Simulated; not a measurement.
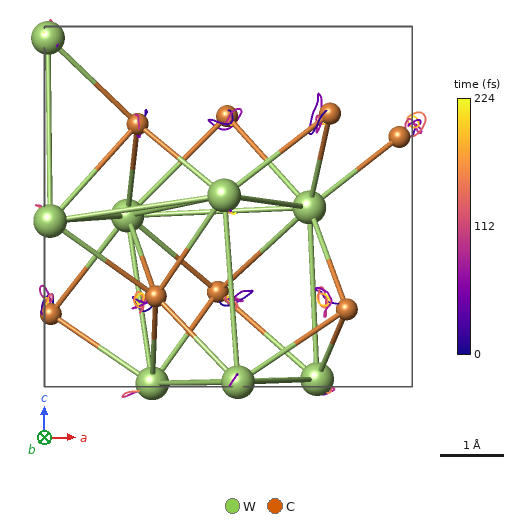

First-principles dynamics of a 16-atom cell of WC, 224 fs long. It starts from the last geometry of an earlier run, with fresh velocities. Lines trace each atom's path, coloured by time; spheres stand at the starting positions. Seen along the b axis in the simulation cell.

Theory: DFT PBE, scalar-relativistic, plane waves, PAW. Settings: plane-wave cutoff 420 eV; k-point mesh 3 × 3 × 3; Fermi-Dirac smearing 0.36 eV; low-accuracy preset; volume 1.05 times that of the reference cell; Langevin thermostat (NVT); set temperature 3360 K, then to 300 K over 150 steps, then to 300 K over 50 steps; time step 1.12 fs; friction 0.02 per fs.

Question: What do the traces tell about the motion?

Answer: In the second half of the run the atoms are, in the root-mean-square, this far from where they began (common drift taken out): C 0.32 Å, W 0.28 Å. That is small against the typical shortest distance between atoms in the first frame, about 2.0 Å: the atoms vibrate about their sites and the arrangement holds. Under the programmed temperature the kinetic temperature goes from 3437 K (first eighth) to 552 K (last eighth), with a peak of 4330 K. That is well off the final set point of 300 K. The potential energy in the second half lies on average 343 meV per atom below the first frame.

Limits of the set-up: the k-point mesh may be coarse for a cell with partly filled bands; the program's low-accuracy preset was used.

Cost: 35 min on 2 threads of Arm Neoverse V1, on a shared host, peak memory 0.81 GiB.

PAW datasets: the set soft_1.
